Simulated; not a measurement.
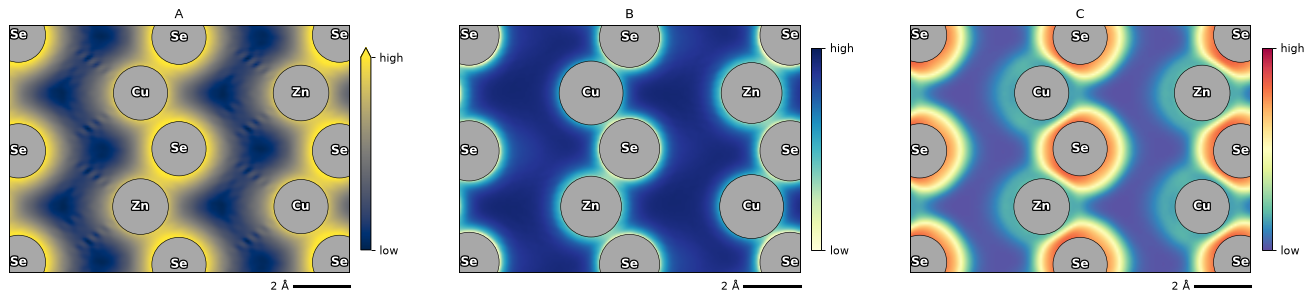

ZnCu2SnSe4: 3 fields on the (110) plane of the conventional cell, with unlabelled colour scales. Grey discs cover the atomic cores.

Space group I-4; a cell that goes back to a database of computed crystals (as listed there, or changed since), not necessarily the ambient phase.

Theory: DFT PBE, spin-orbit coupling, plane waves, PAW.

```xyz
16
Lattice="5.7649 0.0000 0.0000 0.0000 5.7649 0.0000 0.0000 0.0000 11.5199" Properties=species:S:1:pos:R:3 pbc="T T T"
Zn    0.0000    2.8825    2.8800
Zn    2.8825    0.0000    8.6400
Cu    2.8825    0.0000    2.8800
Cu    0.0000    2.8825    8.6400
Cu    0.0000    0.0000    0.0000
Cu    2.8825    2.8825    5.7600
Sn    0.0000    0.0000    5.7600
Sn    2.8825    2.8825    0.0000
Se    1.5504    1.4966    4.2598
Se    4.4328    4.3791   10.0198
Se    1.3321    1.3858   10.0198
Se    4.2145    4.2683    4.2598
Se    1.3858    4.4328    1.5001
Se    4.2683    1.5504    7.2601
Se    4.3791    1.3321    1.5001
Se    1.4966    4.2145    7.2601
```

Match the panels to the quantities (electron localisation function, electrostatic potential energy of an electron and valence pseudo-density).

Panel A: valence pseudo-density. Panel B: electrostatic potential energy of an electron (low next to the atoms, rising into the space between them). Panel C: electron localisation function. From the grid: Cu–Se (2.43 Å): the density is about 0.46 e/Å³ at the midpoint; the ELF is about 0.50 at the midpoint. Zn–Se (2.50 Å): the density is about 0.43 e/Å³ at the midpoint; the ELF is about 0.60 at the midpoint.

The PBE single point with spin-orbit coupling behind this (8 atoms in its input) needed 9.3 min of wall time on 8 threads of Arm Neoverse V1, with a peak memory of 8.2 GiB. The command was `dft run input.yaml --threads 8 --pin off --max-ram 22528MiB --backend cpu --events-out ev --progress --plain --runs-dir out`. The host was shared with other jobs. The program was a development build.
